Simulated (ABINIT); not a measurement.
Optical-spectrum calculation of CaC₂ (part 1 of 2)

CaC₂ (3 atoms in the cell), computed with Kohn-Sham DFT of a periodic cell, LDA, PseudoDojo NC SR LDA v0.4.1 standard, no spin polarisation (ABINIT 10.8.3).

The structure derives from a Materials Project entry.

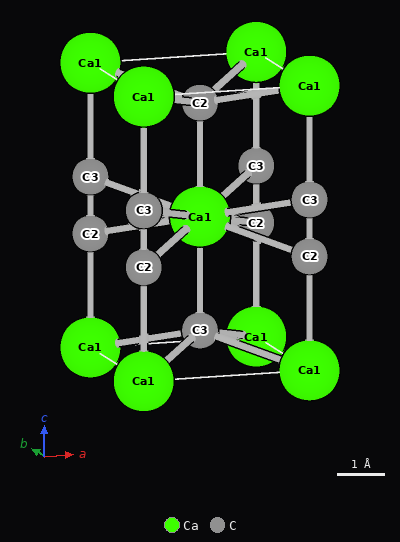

**Figure 1.** The input geometry (ball-and-stick view of the cell 2 times as large as that of the calculation, set on its symmetry axes, seen slightly off an axis; atoms are numbered from 1 in the order of the input). An atom can appear more than once, as a periodic image. Near neighbours in the periodic cell (some may lie outside the picture): Ca has 10 C at 2.51 to 2.73 Å; C has 1 C at 1.25 Å and 5 Ca at 2.51 to 2.73 Å.

Input file
```
# Datasets
ndtset 3

# Pseudopotentials
pp_dirpath "./"
pseudos "Ca.upf, C.upf"

# Structure
acell 7.771886879 7.771886879 7.771886879
rprim
    -0.4569994729     0.4569994729     0.7630877824
     0.4569994729    -0.4569994729     0.7630877824
     0.4569994729     0.4569994729    -0.7630877824
ntypat 2
znucl 20 6
natom 3
typat 1 2 2
chkprim 0
chksymtnons 0
tolsym 1.0e-6
xred
            0.0            0.0            0.0
   0.4001313900   0.4001313900            0.0
   0.5998686100   0.5998686100            0.0

# Plane-wave basis
ecut 41.0
ecutsm 0.5

# k points
ngkpt 12 12 12
nshiftk 1
shiftk 0.0 0.0 0.0
istwfk *1

# Exchange and correlation
ixc 7

# Bands and occupations
occopt 1

# SCF cycle
nstep 80
diemac 6.0

# Output
iomode 3
prteig 0
prtebands 0

# Dataset 1: ground state
nband1 9
tolvrs1 1.0e-12
prtden1 1
prtwf1 0
kptopt1 1

# Dataset 2: empty bands at fixed density
iscf2 -2
getden2 1
nband2 19
nbdbuf2 4
tolwfr2 1.0e-12
nstep2 120
prtden2 0
kptopt2 1

# Dataset 3: wave functions and velocity matrix elements in the full zone
optdriver3 8
wfk_task3 "wfk_optics_fullbz"
getwfk3 2
nband3 15
kptopt3 1
prtevk3 1
inclvkb3 2
```

File optic.abi
```
&FILES
 ddkfile_1 = 'runo_DS3_1_EVK.nc',
 ddkfile_2 = 'runo_DS3_2_EVK.nc',
 ddkfile_3 = 'runo_DS3_3_EVK.nc',
 wfkfile = 'runo_DS3_WFK.nc'
/
&PARAMETERS
 broadening = 0.001837,
 domega = 0.002,
 maxomega = 0.8,
 scissor = 0.036749,
 tolerance = 0.002
/
&COMPUTATIONS
 num_lin_comp = 2,
 lin_comp = 11,33,
 num_nonlin_comp = 0
/
```

Run on 1 thread of Arm Neoverse V1, 24 GiB of memory available, shared host.

Launched with:
```bash
abinit run.abi > log 2>&1
optic optic.abi > optic.log 2>&1
```

Log
```
.Version 10.8.3 of ABINIT
 DATASET    1 : space group I4/m m m (#139); Bravais tI (body-center tetrag.)
================================================================================
 Values of the parameters that define the memory need for DATASET  1.
     intxc =       0    ionmov =       0      iscf =       7    lmnmax =       6
     lnmax =       6     mgfft =      48  mpssoang =       3    mqgrid =    3001
     natom =       3  nloc_mem =       1    nspden =       1   nspinor =       1
    nsppol =       1      nsym =      16    n1xccc =    2501    ntypat =       2
    occopt =       1   xclevel =       1
       mpw =        3782          nfft =      110592          nkpt =         163
================================================================================
================================================================================

 DATASET    2 : space group I4/m m m (#139); Bravais tI (body-center tetrag.)
================================================================================
 Values of the parameters that define the memory need for DATASET  2.
     intxc =       0    ionmov =       0      iscf =      -2    lmnmax =       6
     lnmax =       6     mgfft =      48  mpssoang =       3    mqgrid =    3001
     natom =       3  nloc_mem =       1    nspden =       1   nspinor =       1
    nsppol =       1      nsym =      16    n1xccc =    2501    ntypat =       2
    occopt =       1   xclevel =       1
       mpw =        3782          nfft =      110592          nkpt =         163
================================================================================
================================================================================

 DATASET    3 : space group I4/m m m (#139); Bravais tI (body-center tetrag.)
================================================================================
 Values of the parameters that define the memory need for DATASET  3.
     intxc =       0    ionmov =       0      iscf =       7    lmnmax =       6
     lnmax =       6     mgfft =      48  mpssoang =       3    mqgrid =    3001
     natom =       3  nloc_mem =       1    nspden =       1   nspinor =       1
    nsppol =       1      nsym =      16    n1xccc =    2501    ntypat =       2
    occopt =       1   xclevel =       1
       mpw =        3782          nfft =      110592          nkpt =         163
================================================================================
================================================================================

--------------------------------------------------------------------------------
------------- Echo of variables that govern the present computation ------------
--------------------------------------------------------------------------------
 -outvars: echo values of preprocessed input variables --------
            acell      7.7718868790E+00  7.7718868790E+00  7.7718868790E+00 Bohr
              amu      4.00780000E+01  1.20110000E+01
          chkprim           0
      chksymtnons           0
           diemac      6.00000000E+00
             ecut      4.10000000E+01 Hartree
           ecutsm      5.00000000E-01 Hartree
           getden1          0
           getden2          1
           getden3          0
           getwfk1          0
           getwfk2          0
           getwfk3          2
             iscf1          7
             iscf2         -2
             iscf3          7
                       outvar_i_n : Printing only first  50 k-points.
              ixc           7
           jdtset        1    2    3
                       outvar_i_n : Printing only first  50 k-points.
         kptrlatt       12    0    0      0   12    0      0    0   12
          kptrlen      8.52419570E+01
            natom           3
            nband1          9
            nband2         19
            nband3         15
           nbdbuf1          0
           nbdbuf2          4
           nbdbuf3          0
           ndtset           3
            ngfft          48      48      48
             nkpt         163
            nstep1         80
            nstep2        120
            nstep3         80
             nsym          16
           ntypat           2
        optdriver1          0
        optdriver2          0
        optdriver3          8
           prtden1          1
           prtden2          0
           prtden3          1
        prtebands           0
           prteig           0
           prtevk1          0
           prtevk2          0
           prtevk3          1
            prtwf1          0
            prtwf2          1
            prtwf3          1
            rprim     -4.5699947290E-01  4.5699947290E-01  7.6308778240E-01
                       4.5699947290E-01 -4.5699947290E-01  7.6308778240E-01
                       4.5699947290E-01  4.5699947290E-01 -7.6308778240E-01
          spgroup         139
           tolsym      1.00000000E-06
           tolvrs1     1.00000000E-12
           tolvrs2     0.00000000E+00
           tolvrs3     0.00000000E+00
           tolwfr1     0.00000000E+00
           tolwfr2     1.00000000E-12
           tolwfr3     0.00000000E+00
            typat      1  2  2
         wfk_task1          0
         wfk_task2          0
         wfk_task3          7
                       outvars : Printing only first  50 k-points.
           xangst      0.0000000000E+00  0.0000000000E+00  0.0000000000E+00
                       6.2349048315E-18 -2.9097365798E-17  2.5115089035E+00
                       2.7819673019E-16 -3.1247165343E-16  3.7652016127E+00
            xcart      0.0000000000E+00  0.0000000000E+00  0.0000000000E+00
                       1.1782262553E-17 -5.4986052343E-17  4.7460639903E+00
                       5.2571562918E-16 -5.9048584710E-16  7.1151998568E+00
             xred      0.0000000000E+00  0.0000000000E+00  0.0000000000E+00
                       4.0013139000E-01  4.0013139000E-01 -6.0820456956E-18
                       5.9986861000E-01  5.9986861000E-01 -9.1180756836E-18
            znucl       20.00000    6.00000

================================================================================

 chkinp: Checking input parameters for consistency, jdtset=   1.

 chkinp: Checking input parameters for consistency, jdtset=   2.

 chkinp: Checking input parameters for consistency, jdtset=   3.

================================================================================
== DATASET  1 ==================================================================

--- !DatasetInfo
iteration_state: {dtset: 1, }
dimensions: {natom: 3, nkpt: 163, mband: 9, nsppol: 1, nspinor: 1, nspden: 1, mpw: 3782, }
cutoff_energies: {ecut:  41.0, pawecutdg:  -1.0, }
electrons: {nelect:   1.80000000E+01, charge:   0.00000000E+00, occopt:   1.00000000E+00, tsmear:   1.00000000E-02, }
meta: {optdriver: 0, ionmov: 0, optcell: 0, iscf: 7, paral_kgb: 0, }
...

 Exchange-correlation functional for the present dataset will be:
  LDA: Perdew-Wang 92 LSD fit to Ceperley-Alder data - ixc=7
  J.P.Perdew and Y.Wang, PRB 45, 13244 (1992)

 Real(R)+Recip(G) space primitive vectors, cartesian coordinates (Bohr,Bohr^-1):
 R(1)= -3.5517482  3.5517482  5.9306319  G(1)=  0.0000000  0.1407757  0.0843080
 R(2)=  3.5517482 -3.5517482  5.9306319  G(2)=  0.1407757  0.0000000  0.0843080
 R(3)=  3.5517482  3.5517482 -5.9306319  G(3)=  0.1407757  0.1407757  0.0000000
 Unit cell volume ucvol=  2.9925768E+02 bohr^3
 Angles (23,13,12)=  1.25612684E+02  1.25612684E+02  8.05256573E+01 degrees

 getcut: wavevector=  0.0000  0.0000  0.0000  ngfft=  48  48  48
         ecut(hartree)=     41.000   => boxcut(ratio)=   2.14269

--- Pseudopotential description ------------------------------------------------
- pspini: atom type   1  psp file is ./Ca.upf
  20.00000  10.00000  180309                  znucl, zion, pspdat
12 -1012 2 -1 1724                            pspcod,pspxc,lmax,lloc,mmax
     nproj     2     2     2

- pspini: atom type   2  psp file is ./C.upf
   6.00000   4.00000  180309                  znucl, zion, pspdat
12 -1012 1 -1 1234                            pspcod,pspxc,lmax,lloc,mmax
     nproj     2     2     0

   3.81893493E+02                                ecore*ucvol(ha*bohr**3)
--------------------------------------------------------------------------------

================================================================================

--- !BeginCycle
iteration_state: {dtset: 1, }
solver: {iscf: 7, nstep: 80, nline: 4, wfoptalg: 0, }
tolerances: {tolvrs: 1.00E-12, }
...

     iter   Etot(hartree)      deltaE(h)  residm     vres2
 ETOT  1  -50.575757813936    -5.058E+01 2.335E-01 1.140E+03
 ETOT  2  -50.686878949972    -1.111E-01 4.878E-03 4.331E+02
 ETOT  3  -50.728836201733    -4.196E-02 1.590E-03 1.637E+00
 ETOT  4  -50.729275385968    -4.392E-04 1.279E-04 6.857E-02
 ETOT  5  -50.729277570232    -2.184E-06 4.483E-06 5.581E-02
 ETOT  6  -50.729283557866    -5.988E-06 1.497E-06 3.646E-05
 ETOT  7  -50.729283614077    -5.621E-08 1.026E-07 6.854E-05
 ETOT  8  -50.729283620511    -6.434E-09 2.620E-08 8.598E-08
 ETOT  9  -50.729283620765    -2.533E-10 1.612E-09 7.488E-08
 ETOT 10  -50.729283620798    -3.296E-11 4.882E-10 1.323E-09
 ETOT 11  -50.729283620802    -3.915E-12 3.145E-11 2.027E-10
 ETOT 12  -50.729283620801     5.187E-13 9.563E-12 1.867E-11
 ETOT 13  -50.729283620802    -1.414E-12 6.277E-13 6.558E-13

 At SCF step   13       vres2   =  6.56E-13 < tolvrs=  1.00E-12 =>converged.

 Cartesian components of stress tensor (hartree/bohr^3)
  sigma(1 1)= -2.46481132E-08  sigma(3 2)=  0.00000000E+00
  sigma(2 2)= -2.46481132E-08  sigma(3 1)=  0.00000000E+00
  sigma(3 3)=  9.67470194E-09  sigma(2 1)=  0.00000000E+00
```

Cost: the ABINIT run behind this (3 atoms in its input) took 10 min of wall time on one thread of Arm Neoverse V1. The machine was shared with other jobs, which can slow a run.
